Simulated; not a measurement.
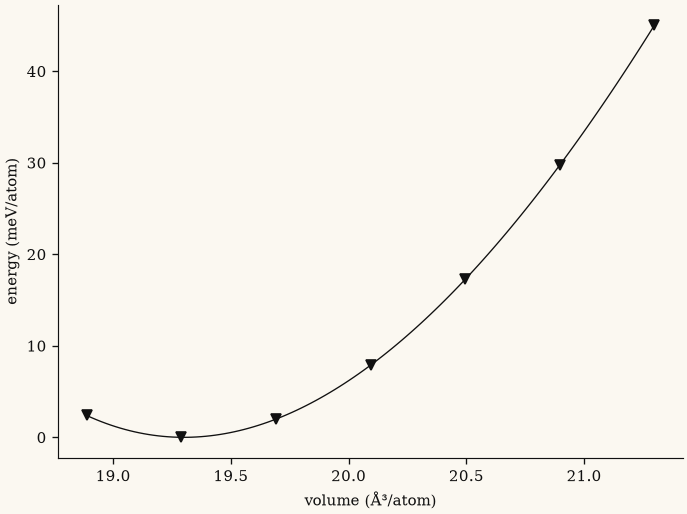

The picture above shows the energy against volume for SnO, space group Pmn2_1 (No. 31).

Structure:
```xyz
4
Lattice="3.3550 0.0000 0.0000 0.0000 5.6741 0.0000 0.0000 0.0000 4.2220" Properties=species:S:1:pos:R:3 pbc="T T T"
Sn    1.6775    4.3582    0.0555
Sn    0.0000    1.3159    2.1665
O     1.6775    0.6171    1.0000
O     0.0000    5.0570    3.1110
```

How it was computed, with an electronic-structure code: plane-wave DFT, no spin polarisation; energies at scaled volumes of the given cell, shape and fractions fixed, counted from the fit's minimum, third-order Birch-Murnaghan fit. Level: PBEsol.

```csv
setting,value
k mesh,8×5×6
occupations,Fermi–Dirac
smearing width,0.05 eV
potentials,built-in PAW
wave cutoff,420 eV
density cutoff,1680 eV
```

From this curve and the settings, what does the calculation give for the pressure at the same points?

The pressure falls from 1.89 GPa at volume 18.89 Å³/atom to −6.60 GPa at 21.30 Å³/atom, and changes sign near 19.30 Å³/atom.

```
volume (Å³/atom)  pressure (GPa)
           18.89            1.89
           19.29            0.05
           19.69           -1.60
           20.09           -3.07
           20.49           -4.38
           20.90           -5.56
           21.30           -6.60
```

Note: the atomic fractions, and in a volume scan the shape, are frozen while scaling, which makes layered, chain and framework solids too stiff.

Timing: a run of the PBEsol equation of state behind this (4 atoms in its input) needed 46 s (wall time) on one thread of Intel Xeon at 2.3 GHz. The host was shared, so the time is rough. The program was a development build.
